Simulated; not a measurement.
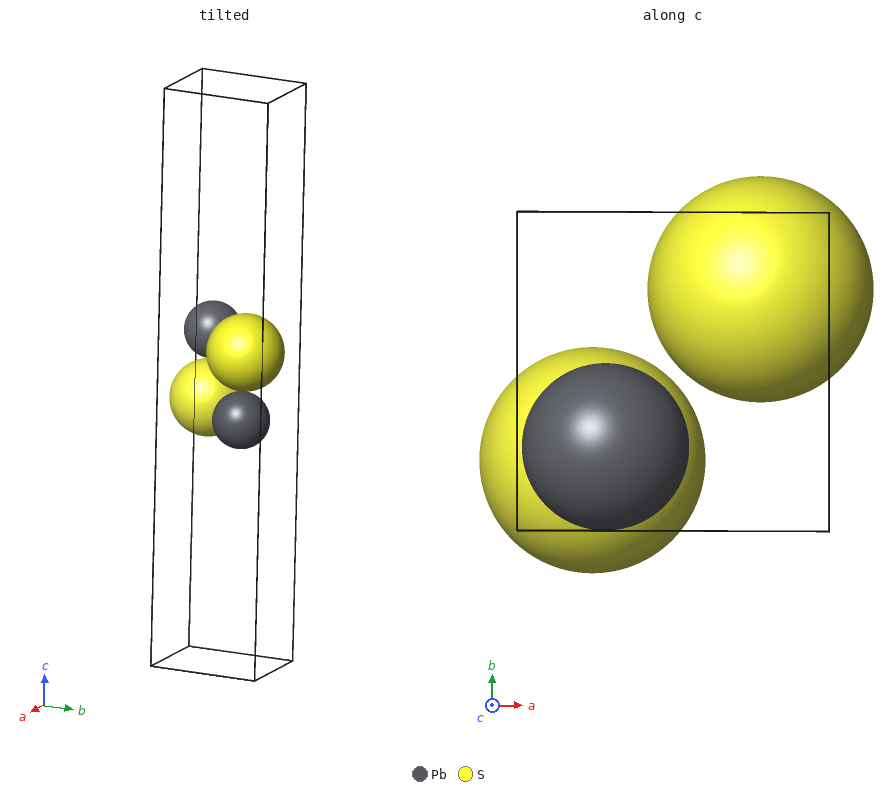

This space-filling model is shown slightly off an axis and along the c axis. The simulation cell is drawn as a box.

PbS, a = 4.148 Å, b = 4.237 Å, c = 22.259 Å, α = 93.84°, β = 93.76°, γ = 90.00°. Starting structure: a structure listed in the Materials Project. The cell was then strained or its atoms displaced on purpose. It went into a calculation with the program.

This one geometry was computed with an electronic-structure code (DFT, plane waves, PAW) at three levels of theory: r2SCAN, PBE and HSE06.

Q: How does the band gap change with the level of theory?

A: PBE: a gap of 1.59 eV, indirect; r2SCAN: a gap of 1.95 eV, indirect; HSE06: a gap of 2.19 eV, indirect.

Q: Collect the results in a table.

A:
| level | cutoff (eV) | k-mesh of the run's cell | gap (eV) | pressure (GPa) |
| --- | --- | --- | --- | --- |
| r2SCAN | 500 | 6×6×2 | 1.95 | 0.2 |
| PBE | 420 | 6×6×2 | 1.59 | 0.4 |
| HSE06 | 420 | 4×4×2 | 2.19 | 0.1 |

Gaps are taken on the k-mesh, the band path or extra points of each run.

Wall-clock times with 4 atoms in the input: PBE single point, 11 s; r2SCAN single point, 24 s; HSE06 single point, 6.4 min. They ran on 4 threads of Arm Neoverse V2. The times give a sense of scale, and aren't a controlled comparison. The hosts were shared, and the program was a development build.
